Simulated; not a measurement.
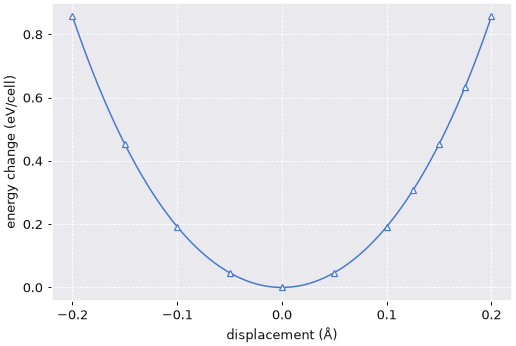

The figure shows the energy change against displacement for Al₂O₃, space group C2/c (No. 15).

Cell as given: a = 5.219 Å, b = 5.219 Å, c = 5.091 Å, α = 110.23°, β = 110.23°, γ = 66.26°; 10 atoms.

Method: all atoms of one element of a crystal moved along a line, all else fixed, by plane-wave density functional theory with PAW datasets, free energies less that of the undisturbed cell; scalar-relativistic. Level: r2SCAN, no spin polarisation.

- wave cutoff: 500 eV
- k mesh: 6×6×6
- occupations: Gaussian
- smearing width: 0.05 eV
- k shift: (0, 0, 0) (mesh steps)
- start: relaxed
- moved element: Al
- direction: (−0.909, −0.1421, 0.3919) (Cartesian unit vector)

The points at displacement −0.15, −0.05, 0.1 and 0.2 follow from computed ones by symmetry.

Tabulate the plotted points.

```json
{"displacement (Å)": "-0.200", "energy change (eV/cell)": "0.8568"}
{"displacement (Å)": "-0.150", "energy change (eV/cell)": "0.4528"}
{"displacement (Å)": "-0.100", "energy change (eV/cell)": "0.1921"}
{"displacement (Å)": "-0.050", "energy change (eV/cell)": "0.0467"}
{"displacement (Å)": "0.000", "energy change (eV/cell)": "0.0000"}
{"displacement (Å)": "0.050", "energy change (eV/cell)": "0.0467"}
{"displacement (Å)": "0.100", "energy change (eV/cell)": "0.1921"}
{"displacement (Å)": "0.125", "energy change (eV/cell)": "0.3066"}
{"displacement (Å)": "0.150", "energy change (eV/cell)": "0.4528"}
{"displacement (Å)": "0.175", "energy change (eV/cell)": "0.6346"}
{"displacement (Å)": "0.200", "energy change (eV/cell)": "0.8568"}
```

Run times: 7 of the runs behind this (r2SCAN single point; inputs of 10 atoms) took 20 to 49 s of wall time each (median 40 s), on 2 threads of Intel Xeon Platinum 8488C (Sapphire Rapids). Launch command: `dft run input.yaml --threads 2 --pin off --max-ram 5120MiB --backend cpu --events-out ev --progress --plain --runs-dir out`. The hosts were shared, so the times are rough. The program was a development build.
